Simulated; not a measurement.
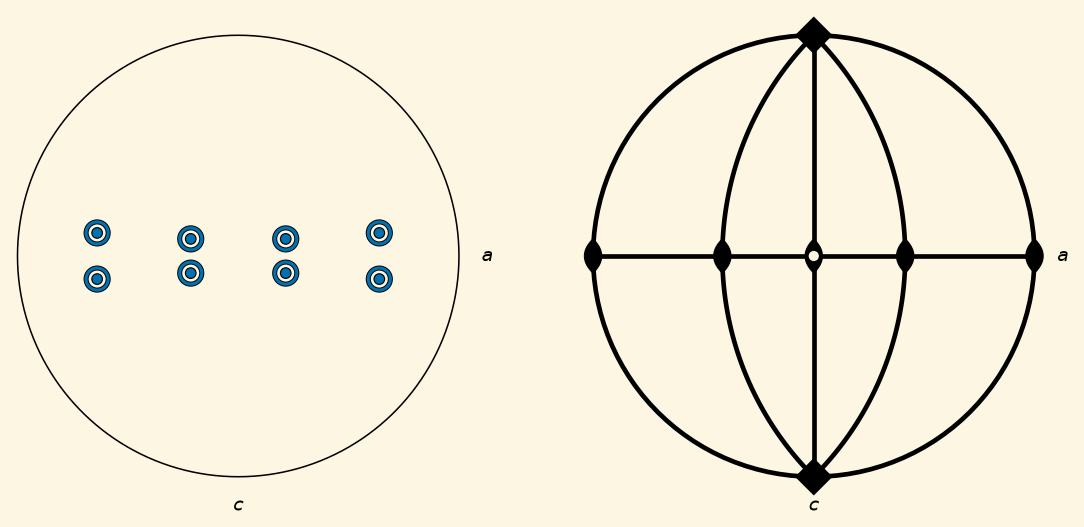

Stereographic projection: filled dots lie in the upper hemisphere, open rings in the lower; heavy lines are mirror planes (a heavy rim: a mirror in the plane of the page); lens, triangle, square and hexagon are 2-, 3-, 4- and 6-fold axes, a lens in an open square is −4, a triangle in an open hexagon −6; thin dashed diameters join the ends of axes that lie in the page; a small open circle marks inversion. The b axis points at the viewer. Left: one general form; right: the symmetry elements. Computed from the symmetry operations of a computed or model structure of composition Cs2HgO2.

Name the crystal class.

Answer. 4/mmm (D4h), order 16, tetragonal system: one fourfold axis, four twofold axes, five mirror planes, an inversion centre.

Can such a crystal be piezoelectric, pyroelectric or chiral?

Answer. It is centrosymmetric, so neither piezoelectric nor pyroelectric; it is not chiral.

Run time: the calculation behind this (5 atoms in its input, 3 SCF iterations) was stopped at its time limit after 18 s of wall time on one thread (processor not recorded). The program was a development build.
